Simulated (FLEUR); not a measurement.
**A series of single points on TiNb**

System: TiNb (Cmmm, 2 atoms in the cell).
Method: Kohn-Sham DFT of a periodic cell, LDA, all-electron, no spin polarisation (FLEUR MaX-R8.1 (later development tree)).

The 5 runs differ only in the geometry, by an even scaling of the cell at fixed fractional positions. The structure derives from a Materials Project entry.

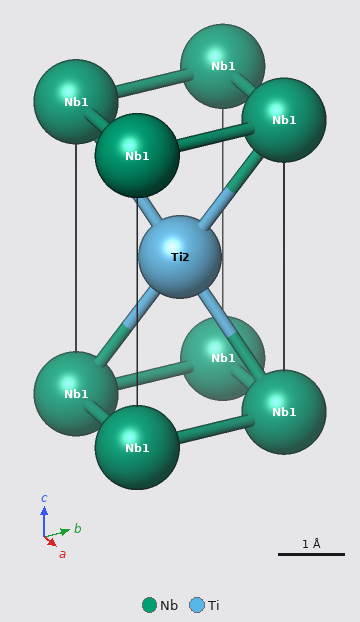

Figure 1. The structure of run 3 (ball-and-stick view of the cell of the calculation, seen slightly off an axis; atoms are numbered from 1 in the order of the input). An atom can appear more than once, as a periodic image.

**Input of run 3**
```
<?xml version="1.0" encoding="UTF-8" standalone="no"?>
<fleurInput fleurInputVersion="0.39">
   <comment>
      TiNb                                                                                                
   </comment>
   <calculationSetup>
      <cutoffs Kmax="4.1" Gmax="12.7" GmaxXC="12.7" numbands="0"/>
      <scfLoop itmax="60" minDistance="0.00001" maxIterBroyd="15" imix="Anderson" alpha="0.05" precondParam="0.0" spinf="2.0" sdNocoIR="T"/>
      <coreElectrons ctail="T" frcor="F" kcrel="0" coretail_lmax="0"/>
      <xcFunctional name="vwn" relativisticCorrections="F"/>
      <magnetism jspins="1"/>
      <soc l_soc="F" theta="0.0" phi="0.0" spav="F"/>
      <expertModes spex="0" secvar="F"/>
      <geometryOptimization l_f="F" forcealpha="1.0" forcemix="BFGS" epsdisp="0.00001" epsforce="0.00001"/>
      <ldaU l_linMix="F" mixParam="0.05" spinf="1.0"/>
   </calculationSetup>
   <cell>
      <bzIntegration valenceElectrons="25.0" mode="hist" fermiSmearingEnergy="0.00183747">
         <kPointListSelection listName="default-1"/>
         <!-- k-points included here -->
         <xi:include xmlns:xi="http://www.w3.org/2001/XInclude" href="kpts.xml"> </xi:include>
      </bzIntegration>
      <!-- symmetry operations included here -->
      <xi:include xmlns:xi="http://www.w3.org/2001/XInclude" href="sym.xml"> </xi:include>
      <bulkLattice scale="1.0000000000">
         <bravaisMatrix>
            <row-1>    3.1010489419553315    -4.3804710448751631     0.0000000000000000</row-1>
            <row-2>    3.1010489419553315     4.3804710448751631     0.0000000000000000</row-2>
            <row-3>    0.0000000000000000     0.0000000000000000     8.7795654729890860</row-3>
         </bravaisMatrix>
      </bulkLattice>
   </cell>
   <atomSpecies>
      <species name="Niobium (Nb)" element="Nb" atomicNumber="41">
         <mtSphere radius="2.41" gridPoints="823" logIncrement="0.015"/>
         <atomicCutoffs lmax="10" lnonsphr="10"/>
         <electronConfig flipSpins="F">
            <coreConfig>(1s1/2) (2s1/2) (2p1/2) (2p3/2) (3s1/2) (3p1/2) (3p3/2) (3d3/2) (3d5/2)</coreConfig>
            <valenceConfig>(4s1/2) (4p1/2) (4p3/2) (5s1/2) (4d3/2) (4d5/2)</valenceConfig>
            <stateOccupation state="(5s1/2)" spinUp="0.500000" spinDown="0.500000"/>
            <stateOccupation state="(4d3/2)" spinUp="0.800000" spinDown="0.800000"/>
            <stateOccupation state="(4d5/2)" spinUp="1.200000" spinDown="1.200000"/>
         </electronConfig>
         <energyParameters s="5" p="5" d="4" f="4"/>
         <lo type="SCLO" l="0" n="4" eDeriv="0"/>
         <lo type="SCLO" l="1" n="4" eDeriv="0"/>
         <lo type="SCLO" l="1" n="4" eDeriv="1"/>
         <lo type="SCLO" l="2" n="4" eDeriv="2"/>
         <lo type="SCLO" l="3" n="4" eDeriv="2"/>
      </species>
      <species name="Titanium (Ti)" element="Ti" atomicNumber="22">
         <mtSphere radius="2.41" gridPoints="823" logIncrement="0.015"/>
         <atomicCutoffs lmax="10" lnonsphr="10"/>
         <electronConfig flipSpins="F">
            <coreConfig>(1s1/2) (2s1/2) (2p1/2) (2p3/2)</coreConfig>
            <valenceConfig>(3s1/2) (3p1/2) (3p3/2) (4s1/2) (3d3/2) (3d5/2)</valenceConfig>
            <stateOccupation state="(3d3/2)" spinUp="0.400000" spinDown="0.400000"/>
            <stateOccupation state="(3d5/2)" spinUp="0.600000" spinDown="0.600000"/>
         </electronConfig>
         <energyParameters s="4" p="4" d="3" f="4"/>
         <lo type="SCLO" l="0" n="3" eDeriv="0"/>
         <lo type="SCLO" l="1" n="3" eDeriv="0"/>
         <lo type="SCLO" l="1" n="3" eDeriv="1"/>
         <lo type="SCLO" l="2" n="3" eDeriv="2"/>
         <lo type="SCLO" l="3" n="4" eDeriv="2"/>
      </species>
   </atomSpecies>
   <atomGroups>
      <atomGroup species="Niobium (Nb)">
         <relPos label="                   1">.0000000000 .0000000000 .0000000000</relPos>
         <force calculate="T" relaxXYZ="TTT"/>
      </atomGroup>
      <atomGroup species="Titanium (Ti)">
         <relPos label="                   2">1.000/2.000 1.000/2.000 1.000/2.000</relPos>
         <force calculate="T" relaxXYZ="TTT"/>
      </atomGroup>
   </atomGroups>
   <output dos="F" band="F" slice="F">
      <checks vchk="F" cdinf="F"/>
      <bandDOS minEnergy="-.5*Htr" maxEnergy="0.5*Htr" sigma="0.015" storeEVData="T"/>
      <vacuumDOS vacdos="F" integ="F" star="F" nstars="0" locx1="0.0" locy1="0.0" locx2="0.0" locy2="0.0" nstm="0" tworkf="0.0"/>
      <unfoldingBand unfoldBand="F" supercellX="1" supercellY="1" supercellZ="1"/>
      <plotting iplot="0" polar="F">
         <plot TwoD="T" vec1="  1.0  0.0  0.0" vec2="  0.0  1.0  0.0" vec3="  0.0  0.0  1.0" zero="  0.0  0.0  0.0" file="plot"/>
      </plotting>
      <chargeDensitySlicing numkpt="0" minEigenval="0.0" maxEigenval="0.0" nnne="0" pallst="F"/>
      <specialOutput eonly="F"/>
      <moessbauerParams electricFieldGradient="T" isomerShift="T" coreHyperfine="T" valenceHyperfine="T"/>
      <magneticCircularDichroism mcd="F" energyLo="-10.0" energyUp="0.0"/>
   </output>
  <!-- We include the file relax.xml here to enable relaxations (see documentation) -->
  <xi:include xmlns:xi="http://www.w3.org/2001/XInclude" href="relax.xml"> <xi:fallback/> </xi:include>
</fleurInput>
```

Command:
```bash
inpgen -f crystal.txt -profile fastHighL; fleur_MPI
```

Lattice vectors (Å) and fractional positions of run 3:
```
   1.641004   -2.318045    0.000000
   1.641004    2.318045    0.000000
   0.000000    0.000000    4.645946
Nb  0.000000  0.000000  0.000000
Ti  0.500000  0.500000  0.500000
```

Run 4 has the same physical settings and fractional positions; its lattice vectors (Å) are:
```
   1.662599   -2.348550    0.000000
   1.662599    2.348550    0.000000
   0.000000    0.000000    4.707084
```

**Results, with one run withheld**

```tsv
run	volume per atom (Å³)	free energy per atom, from the lowest run given (meV)
1	16.612	0.00
2	16.966	7.67
3	17.673	41.22
4	18.380	?
5	18.733	129.21
```

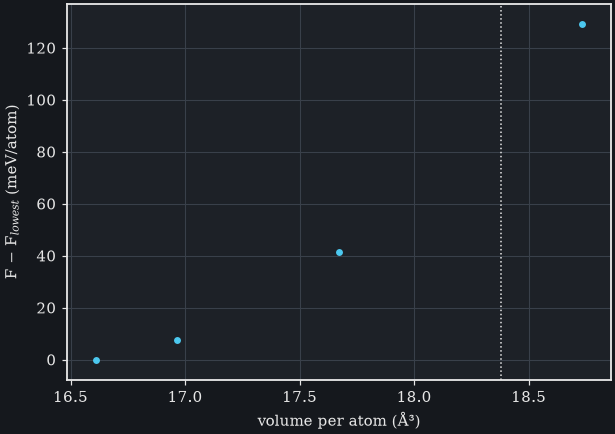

Figure 2. Free energy per atom of the runs given; the dotted line marks run 4.

Estimate the energy of run 4 from the others.

A quadratic polynomial in V^(−2/3) (the Birch–Murnaghan form), fitted to the 4 runs given, misses them by at most 0.06 meV per atom. With x = V^(−2/3) − 0.14855 Å⁻², it reads F = 29.058 − 9604 x + 7.6355e+05 x² (meV per atom). At run 4 it gives 95.60 meV per atom, and the run itself gives 95.47. The fit has no minimum inside this range.

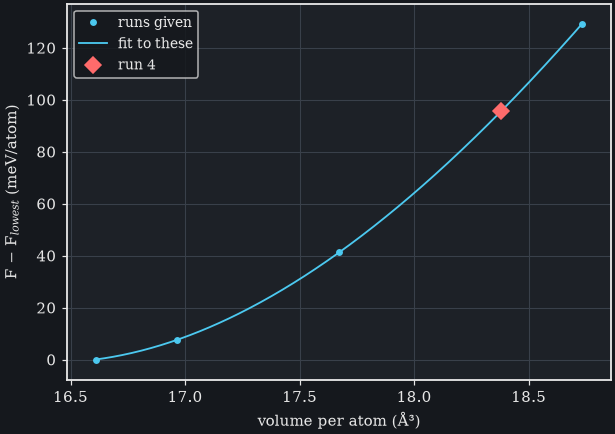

Figure 3. The fit and the withheld run.

**Output (run 4)**
```
Welcome to FLEUR        (www.flapw.de)
      MaX-Release 8.1          (www.max-centre.eu)

 ========== k-point set info ==========
 Selected k-point list: default-1
 k-point list type: mesh
 10 x 10 x 6
 Number of k points: 124

 ------------Calculation Setup---------------------------
 Number of MPI-tasks      :            1
 Number of PE/node        :            1
 Number of OMP-threads    :            1
 Most efficient MPI parallelization for:
           1           2           4          31          62         124
 Additional eigenvalue parallelization possible
 Number of basis functions:          374
 Approximate size of matrices (H+S) per k-point:         0.002 GB
 --------------------------------------------------------

 Iteration:     1   Distance:      15.10158682 me/bohr^3

 Iteration:     2   Distance:       9.35970331 me/bohr^3

 Iteration:     3   Distance:       7.87369636 me/bohr^3

 Iteration:     4   Distance:       3.34774997 me/bohr^3

 Iteration:     5   Distance:       3.21974588 me/bohr^3

 Iteration:     6   Distance:       0.81012625 me/bohr^3

 Iteration:     7   Distance:       0.66608130 me/bohr^3

 Iteration:     8   Distance:       0.23670024 me/bohr^3

 Iteration:     9   Distance:       0.20331136 me/bohr^3

 Iteration:    10   Distance:       0.03123070 me/bohr^3

 Iteration:    11   Distance:       0.03040207 me/bohr^3

 Iteration:    12   Distance:       0.00504862 me/bohr^3

 Iteration:    13   Distance:       0.00394510 me/bohr^3

 Iteration:    14   Distance:       0.00036230 me/bohr^3

 Iteration:    15   Distance:       0.00025840 me/bohr^3

 Iteration:    16   Distance:       0.00019364 me/bohr^3

 Iteration:    17   Distance:       0.00017130 me/bohr^3

 Iteration:    18   Distance:       0.00004111 me/bohr^3

 Iteration:    19   Distance:       0.00000597 me/bohr^3

 ********************************************************************
 Run finished successfully
 Stop message:
   all done
 ********************************************************************
```

Time and hardware: 5 timed runs behind this (LDA equation of state; inputs of 2 atoms) took 1.8 to 2.4 min of wall time each (median 2 min), on one thread of Arm Neoverse V1. The hosts were shared, so the times are rough.
